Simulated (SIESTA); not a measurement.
# Energy of BN along an even scaling of the cell

System: BN (2 atoms in the cell).
Method: Kohn-Sham DFT of a periodic cell, PBEsol, PseudoDojo 0.4 standard, converted to PSML, no spin polarisation (SIESTA 5.4.2).

The 7 runs differ only in the geometry, by an even scaling of the cell at fixed fractional positions. The structure derives from a Materials Project entry.

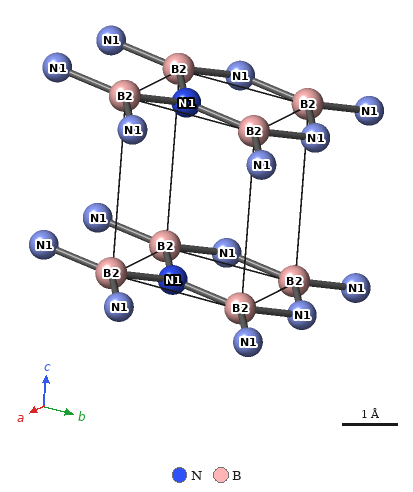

Figure 1. The structure of run 4 (ball-and-stick view of the cell of the calculation, seen slightly off an axis; neighbours outside the cell are drawn fainter; atoms are numbered from 1 in the order of the input). An atom can appear more than once, as a periodic image.

## Input of run 4
```
SystemName                      BN
SystemLabel                     BN
NumberOfSpecies                 2
NumberOfAtoms                   2
%block ChemicalSpeciesLabel
  1   7 N
  2   5 B
%endblock ChemicalSpeciesLabel

LatticeConstant                 1.0 Ang
%block LatticeVectors
     2.5080409239     0.0000000000     0.0000000000
    -1.2467107647     2.1762310413     0.0000000000
    -0.6306650796    -1.0881155206     3.0225400000
%endblock LatticeVectors
AtomicCoordinatesFormat         Fractional
%block AtomicCoordinatesAndAtomicSpecies
     0.6685060000     0.3323850000     0.9849990000  1  N
     0.9796430000     0.9834990000     0.0018060000  2  B
%endblock AtomicCoordinatesAndAtomicSpecies

%block kgrid.MonkhorstPack
   13   0   0  0.0
    0  13   0  0.0
    0   0   9  0.0
%endblock kgrid.MonkhorstPack
XC.Functional                   GGA
XC.Authors                      PBEsol
PAO.BasisSize                   DZP
PAO.EnergyShift                 0.003 Ry
Mesh.Cutoff                     800 Ry
OccupationFunction              FD
ElectronicTemperature           0.05 eV
MaxSCFIterations                120
SCF.MustConverge                false
SCF.Mixer.Method                Pulay
SCF.Mixer.Weight                0.25
SCF.Mixer.History               8
SCF.DM.Tolerance                5.0e-05
SCF.H.Tolerance                 1.0e-03 eV
WriteForces                     true
Charge.Mulliken                 end
```

Command:
```bash
siesta BN.fdf > BN.out 2>&1
```

Lattice vectors (Å) and fractional positions of run 4:
```
   2.508041    0.000000    0.000000
  -1.246711    2.176231    0.000000
  -0.630665   -1.088116    3.022540
N   0.668506  0.332385  0.984999
B   0.979643  0.983499  0.001806
```

Run 5 differs from it as follows:
```diff
-     2.5080409239     0.0000000000     0.0000000000
-    -1.2467107647     2.1762310413     0.0000000000
-    -0.6306650796    -1.0881155206     3.0225400000
+     2.5246509505     0.0000000000     0.0000000000
+    -1.2549673680     2.1906435874     0.0000000000
+    -0.6348417913    -1.0953217937     3.0425574046
```

## Results, with one run withheld

```csv
run,volume per atom (Å³),"free energy per atom, from the lowest run given (meV)",pressure (GPa),gap on the mesh (eV)
1,7.754,50.79,26.18,2.67
2,7.919,27.61,18.98,2.68
3,8.084,11.50,12.41,2.69
4,8.249,1.89,6.35,2.70
5,8.414,?,?,?
6,8.579,0.00,−4.16,2.72
7,8.744,6.67,−8.71,2.72
```

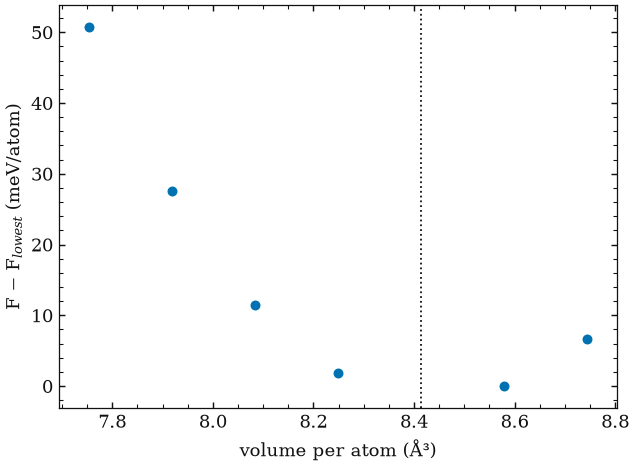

Figure 2. Free energy per atom of the runs given; the dotted line marks run 5.

Fit the runs given and predict run 5.

A cubic polynomial in V^(−2/3) (the Birch–Murnaghan form), fitted to the 6 runs given, misses them by at most 0.02 meV per atom. With x = V^(−2/3) − 0.24573 Å⁻², it reads F = 3.6471 + 2423.7 x + 2.6689e+05 x² − 2.1717e+05 x³ (meV per atom). At run 5 it gives −1.76 meV per atom, and the run itself gives −1.76. The slope of the fit gives a pressure −dF/dV of 0.85 GPa there, and the run prints 0.84 GPa. The fit has its minimum at 8.441 Å³ per atom, where V d²F/dV² gives 265 GPa. Cell shape and fractional positions are held, so this is the stiffness under even scaling; the relaxed bulk modulus wasn't computed and can be far lower in a crystal of layers, chains or molecules like this one. The gap on the mesh goes, without turning, from 2.67 eV in run 1 to 2.72 eV in run 7; run 5 has 2.71 eV. These are gaps of this functional on this mesh, which can miss the band edges; they aren't the measured gap.

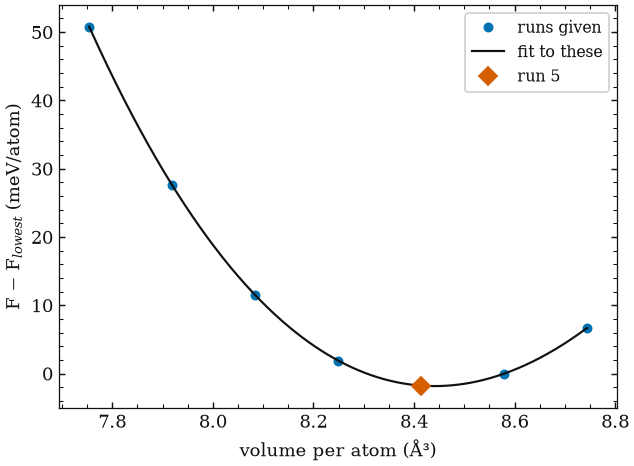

Figure 3. The fit and the withheld run.

## Some lines of the output (run 5)
```
[...]
outcell: Cell volume (Ang**3)        :     16.8272
stepf: Fermi-Dirac step function
siesta: Etot    =      -362.070493
siesta: FreeEng =      -362.070493
        iscf     Eharris(eV)        E_KS(eV)     FreeEng(eV)     dDmax    Ef(eV) dHmax(eV)
siesta: E_KS(eV) =             -363.2930
siesta: E_KS - E_eggbox =      -363.2930
siesta: Etot    =      -363.292965
siesta: FreeEng =      -363.292965
siesta:         Fermi =      -6.090661
siesta: Cell volume =         16.827200 Ang**3
    Orbital volume contribution        =           1.375884 eV
```

Notes: Points of doubt noted for this run: mulliken charges of long orbitals. With a small basis of atomic orbitals these values can differ much from converged plane-wave results.

Cost: 7 timed runs behind this (PBEsol single point; inputs of 2 atoms) needed 87 s to 2.1 min of wall time each (median 98 s), on one thread of Intel Xeon Platinum 8375C (Ice Lake). The hosts were shared with other jobs, which can slow a run.
